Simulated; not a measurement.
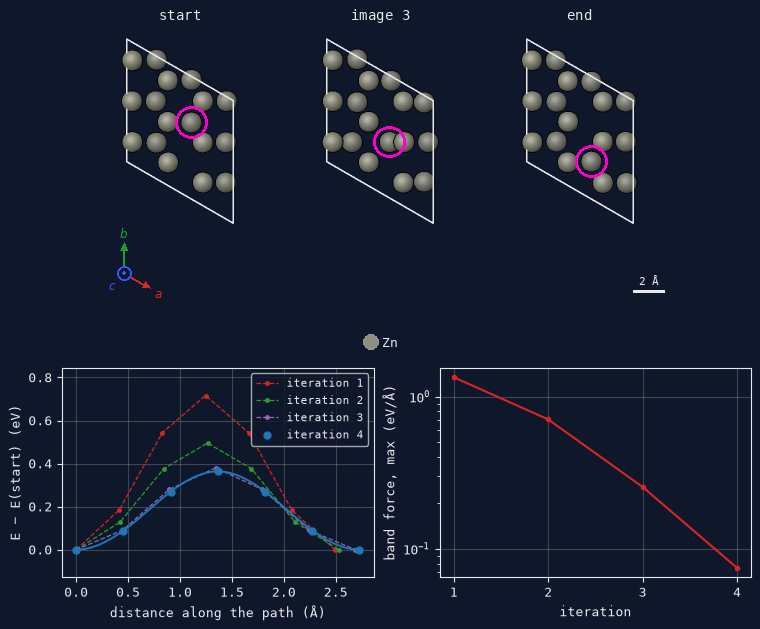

A search for the minimum-energy path of a defect cell of composition Zn with a Zn vacancy (17 atoms in the cell) by the nudged elastic band. Images are numbered from 0 (start) to 6 (end). The plot follows the band through its iterations. A spheres-only model of the simulation cell (origin moved), seen along the c axis. The moving atom is ringed, with any periodic copies.

Level of theory: DFT, PAW plane waves, PBE. Settings: plane-wave cutoff 420 eV; k-point mesh 2 × 2 × 3; cold smearing 0.15 eV; 5 movable images; climbing image; force threshold 0.1 eV/Å; iteration limit 40.

Q: Judge this run.

A: The run is converged, with reservations. The band converged in 4 iterations. The largest component of the band force went from 1.3 to 0.075 eV/Å. The climbing image converged on the top of the path. Its curvatures weren't checked. The force threshold of 0.1 eV/Å is loose, so the barrier is approximate. The first iteration put the highest image at 0.72 eV. The two ends have the same energy, and the highest point, image 3, lies 0.36 eV above the start.

Limits of the set-up: the k-point mesh may be coarse for a cell with partly filled bands; the periodic images lie only 5.0 Å apart, so the values are limited by the cell's size.

Cost: 5.8 min on 4 threads of Arm Neoverse V1 (shared host), peak memory 2 GiB.
